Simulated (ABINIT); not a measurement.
Band-structure run of CdS

CdS (P6₃mc, 4 atoms in the cell), computed with Kohn-Sham DFT of a periodic cell, TB-mBJ, JTH PAW LDA v2.0 (ABINIT 10.8.3).

The structure derives from an entry of the Crystallography Open Database. The run did not end well.

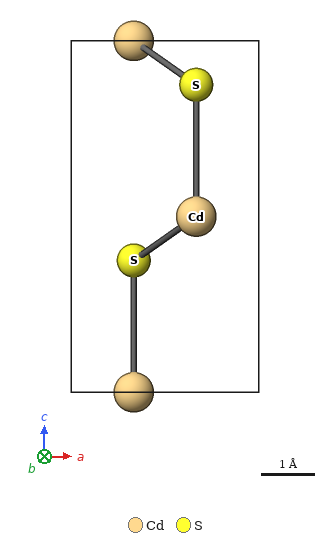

Figure 1. The structure (ball-and-stick view of the cell of the calculation, along the b axis).

## Input file
```
ndtset 2

pp_dirpath "./"
pseudos "Cd.LDA_PW-JTH.xml, S.LDA_PW-JTH.xml"

acell 3*1.0 Angstrom
rprim
     4.1500000000     0.0000000000     0.0000000000
    -2.0750000000     3.5940054257     0.0000000000
     0.0000000000     0.0000000000     6.7370000000
ntypat 2
znucl 48 16
natom 4
typat 1 1 2 2
xred
     0.6666666667     0.3333333333     0.5000000000
     0.3333333333     0.6666666667     0.0000000000
     0.6666666667     0.3333333333     0.8750000000
     0.3333333333     0.6666666667     0.3750000000

ecut 26.0
pawecutdg 48.0

ixc -208012
usekden 1
pawxcdev 0

occopt 3
tsmear 0.05 eV

nstep 100
diemix 0.3
optforces 0
optstress 0

iomode 3
prtwf 0
prteig 0
prtebands 0
enunit 1
prtden1 1
prtkden1 1

kptopt1 1
ngkpt1 5 5 3
nshiftk1 1
shiftk1 0.0 0.0 0.0
nband1 22
tolvrs1 1.0e-7

iscf2 -2
getden2 1
getkden2 1
nband2 28
nbdbuf2 4
tolwfr2 1.0e-11
kptopt2 -7
ndivsm2 5
prteig2 1
prtvol2 -3
kptbounds2
     0.0000000000     0.0000000000     0.0000000000
     0.5000000000     0.0000000000     0.0000000000
     0.3333333333     0.3333333333     0.0000000000
     0.0000000000     0.0000000000     0.0000000000
     0.0000000000     0.0000000000     0.5000000000
     0.5000000000     0.0000000000     0.5000000000
     0.3333333333     0.3333333333     0.5000000000
     0.0000000000     0.0000000000     0.5000000000
```

Launch command:
```bash
abinit run.abi > log 2>&1
```

## The program's output
```
.Version 10.8.3 of ABINIT
 DATASET    1 : space group P6_3 m c (#186); Bravais hP (primitive hexag.)
================================================================================
 Values of the parameters that define the memory need for DATASET  1.
     intxc =       0    ionmov =       0      iscf =       7    lmnmax =      18
     lnmax =       6     mgfft =      60  mpssoang =       3    mqgrid =    3971
     natom =       4  nloc_mem =       2    nspden =       1   nspinor =       1
    nsppol =       1      nsym =      12    n1xccc =       1    ntypat =       2
    occopt =       3   xclevel =       2
       mpw =        4321          nfft =       96000          nkpt =          10
 PAW method is used; the additional fine FFT grid is defined by:
   mgfftf=        80    nfftf =    200000
================================================================================
================================================================================

 DATASET    2 : space group P6_3 m c (#186); Bravais hP (primitive hexag.)
================================================================================
 Values of the parameters that define the memory need for DATASET  2.
     intxc =       0    ionmov =       0      iscf =      -2    lmnmax =      18
     lnmax =       6     mgfft =      60  mpssoang =       3    mqgrid =    3971
     natom =       4  nloc_mem =       2    nspden =       1   nspinor =       1
    nsppol =       1      nsym =      12    n1xccc =       1    ntypat =       2
    occopt =       3   xclevel =       2
       mpw =        4327          nfft =       96000          nkpt =          56
 PAW method is used; the additional fine FFT grid is defined by:
   mgfftf=        80    nfftf =    200000
================================================================================
================================================================================

--------------------------------------------------------------------------------
------------- Echo of variables that govern the present computation ------------
--------------------------------------------------------------------------------
 -outvars: echo values of preprocessed input variables --------
            acell      1.8897261259E+00  1.8897261259E+00  1.8897261259E+00 Bohr
              amu      1.12411000E+02  3.20660000E+01
           diemix      3.00000000E-01
             ecut      2.60000000E+01 Hartree
           enunit           1
           getden1          0
           getden2          1
          getkden1          0
          getkden2          1
             iscf1          7
             iscf2         -2
              ixc     -208012
           jdtset        1    2
           kptopt1          1
           kptopt2         -7
         kptrlatt        5    0    0      0    5    0      0    0    3
          kptrlen1     3.81932547E+01
          kptrlen2     3.00000000E+01
            natom           4
            nband1         22
            nband2         28
           nbdbuf1          0
           nbdbuf2          4
           ndtset           2
           ndivsm1          0
           ndivsm2          5
            ngfft          40      40      60
          ngfftdg          50      50      80
             nkpt1         10
             nkpt2         56
            nstep         100
             nsym          12
           ntypat           2
           occopt           3
        optforces           0
        optstress           0
        pawecutdg      4.80000000E+01 Hartree
         pawxcdev           0
        prtebands           0
           prteig1          0
           prteig2          1
          prtkden           1
           prtvol1          0
           prtvol2         -3
            prtwf           0
            rprim      4.1500000000E+00  0.0000000000E+00  0.0000000000E+00
                      -2.0750000000E+00  3.5940054257E+00  0.0000000000E+00
                       0.0000000000E+00  0.0000000000E+00  6.7370000000E+00
           shiftk1     0.00000000E+00  0.00000000E+00  0.00000000E+00
           shiftk2     5.00000000E-01  5.00000000E-01  5.00000000E-01
          spgroup         186
           tolvrs1     1.00000000E-07
           tolvrs2     0.00000000E+00
           tolwfr1     0.00000000E+00
           tolwfr2     1.00000000E-11
           tsmear      1.83746611E-03 Hartree
            typat      1  1  2  2
          usekden           1
           useylm           1
           xangst      2.0750000000E+00  1.1980018086E+00  3.3685000000E+00
                       8.9138723714E-17  2.3960036171E+00  0.0000000000E+00
                       2.0750000000E+00  1.1980018086E+00  5.8948750000E+00
                       8.9138723714E-17  2.3960036171E+00  2.5263750000E+00
            xcart      3.9211817113E+00  2.2638953165E+00  6.3655424551E+00
                       1.6844777503E-16  4.5277906331E+00  0.0000000000E+00
                       3.9211817113E+00  2.2638953165E+00  1.1139699296E+01
                       1.6844777503E-16  4.5277906331E+00  4.7741568413E+00
             xred      6.6666666667E-01  3.3333333333E-01  5.0000000000E-01
                       3.3333333333E-01  6.6666666667E-01  0.0000000000E+00
                       6.6666666667E-01  3.3333333333E-01  8.7500000000E-01
                       3.3333333333E-01  6.6666666667E-01  3.7500000000E-01
            znucl       48.00000   16.00000

================================================================================

 chkinp: Checking input parameters for consistency, jdtset=   1.

 chkinp: Checking input parameters for consistency, jdtset=   2.

================================================================================
== DATASET  1 ==================================================================

--- !DatasetInfo
iteration_state: {dtset: 1, }
dimensions: {natom: 4, nkpt: 10, mband: 22, nsppol: 1, nspinor: 1, nspden: 1, mpw: 4321, }
cutoff_energies: {ecut:  26.0, pawecutdg:  48.0, }
electrons: {nelect:   3.60000000E+01, charge:   0.00000000E+00, occopt:   3.00000000E+00, tsmear:   1.83746611E-03, }
meta: {optdriver: 0, ionmov: 0, optcell: 0, iscf: 7, paral_kgb: 0, }
...

 Real(R)+Recip(G) space primitive vectors, cartesian coordinates (Bohr,Bohr^-1):
 R(1)=  7.8423634  0.0000000  0.0000000  G(1)=  0.1275126  0.0736194  0.0000000
 R(2)= -3.9211817  6.7916859  0.0000000  G(2)=  0.0000000  0.1472388  0.0000000
 R(3)=  0.0000000  0.0000000 12.7310849  G(3)=  0.0000000  0.0000000  0.0785479
 Unit cell volume ucvol=  6.7809411E+02 bohr^3
 Angles (23,13,12)=  9.00000000E+01  9.00000000E+01  1.20000000E+02 degrees

 Coarse grid specifications (used for wave-functions):

 getcut: wavevector=  0.0000  0.0000  0.0000  ngfft=  40  40  60
         ecut(hartree)=     26.000   => boxcut(ratio)=   2.05321

 Fine grid specifications (used for densities):

 getcut: wavevector=  0.0000  0.0000  0.0000  ngfft=  50  50  80
         ecut(hartree)=     48.000   => boxcut(ratio)=   2.01483

--- Pseudopotential description ------------------------------------------------
- pspini: atom type   1  psp file is ./Cd.LDA_PW-JTH.xml
 Pseudopotential format is: paw10
 basis_size (lnmax)=  6 (lmn_size= 18), orbitals=   0   0   1   1   2   2
 Spheres core radius: rc_sph= 2.50233826
 Shapefunction is BESSEL type: shapef(r,l)=aa(1,l)*jl(q(1,l)*r)+aa(2,l)*jl(q(2,l)*r)
 Radius for shape functions =  2.31074885
 Compensation charge density is not taken into account in XC energy/potential

- pspini: atom type   2  psp file is ./S.LDA_PW-JTH.xml
 Pseudopotential format is: paw10
 basis_size (lnmax)=  4 (lmn_size=  8), orbitals=   0   0   1   1
 Spheres core radius: rc_sph= 1.90380259
 Shapefunction is SIN type: shapef(r)=[sin(pi*r/rshp)/(pi*r/rshp)]**2
 Radius for shape functions =  1.40128485
 Compensation charge density is not taken into account in XC energy/potential

   1.99051833E+03                                ecore*ucvol(ha*bohr**3)
--------------------------------------------------------------------------------

================================================================================

--- !BeginCycle
iteration_state: {dtset: 1, }
solver: {iscf: 7, nstep: 100, nline: 4, wfoptalg: 10, }
tolerances: {tolvrs: 1.00E-07, }
...

     iter   Etot(hartree)      deltaE(h)  residm     vres2
 ETOT  1  -47.296954610999    -4.730E+01 1.064E+01 4.467E+04
 ETOT  2  -62.360076301670    -1.506E+01 1.596E-02 5.841E+03
 ETOT  3  -91.705870512098    -2.935E+01 1.239E+00 4.278E+03
 ETOT  4  -85.598538929384     6.107E+00 5.196E-01 6.433E+03
 ETOT  5  -86.025546490064    -4.270E-01 6.181E-02 6.011E+03
 ETOT  6  -86.962135357161    -9.366E-01 1.030E-02 3.334E+03
 ETOT  7  -89.101736712111    -2.140E+00 1.594E-02 6.792E+02
 ETOT  8  -90.539881761503    -1.438E+00 6.305E-03 1.494E+03
 ETOT  9  -90.962558729536    -4.227E-01 1.198E-03 2.037E+03

--- !BUG
message: |

     newocc:
      The calling routine gives nelect=   0.36000000D+02
      The lowest bound is  -0.40103909D+08, with nelect=  0.00000000D+00
      The highest bound is   0.10000000D+07, with nelect=  0.22480000D+02
...

  Action: contact ABINIT group (please attach the output of `abinit -b`)
```

## What the run reported

- outcome: ended with an error
- space group (tolerance 0.01 Å): P6₃mc (186)
- hardware: 1 thread of Arm Neoverse V2, 24 GiB of memory available, shared host
- wall time: 2.1 min
- peak memory: 0.22 GiB

## What went wrong

The run ended with an error.
